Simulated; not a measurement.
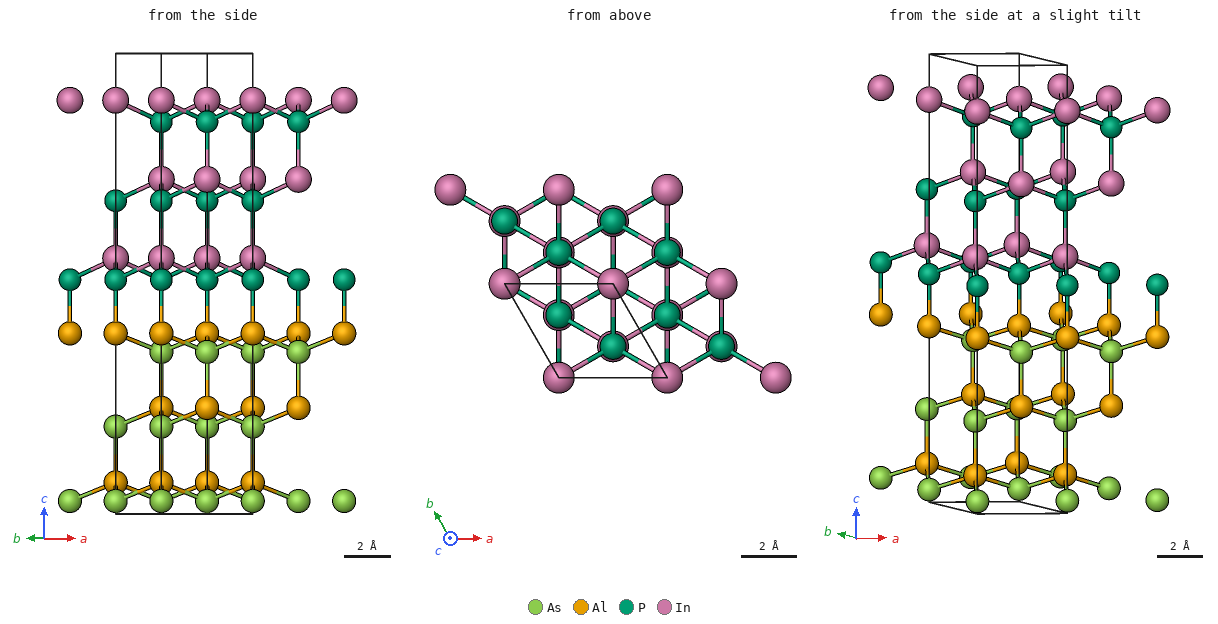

A ball-and-stick picture of a periodic stack of two materials, seen from the side, from above and from the side at a slight tilt; the box is the simulation cell in a reduced setting, and 2×2 cells are drawn in the plane (a layer on the cell's face shows at both ends).

Question: What are the two materials, and along which planes are they stacked?

Answer: AlAs (1 1 1) (F-43m, 6 atoms) and InP (1 1 1) (F-43m, 6 atoms).

Question: Give the in-plane cell and the period of the stack.

Answer: The in-plane vectors are 4.01 and 4.01 Å long, those of AlAs, to which InP is strained; the stack repeats after 20.2 Å.

The atoms and the stacking vector were relaxed with DFT PBEsol, scalar-relativistic, plane waves, PAW, the in-plane cell held. The two parents, named as they started, are listed structures, not always the stable forms, and thin layers can change their stacking on relaxation.

Timing: the PBEsol cell relaxation behind this (12 atoms in its input) needed 7.1 min of wall time on one thread (processor not recorded). The program was a development build.
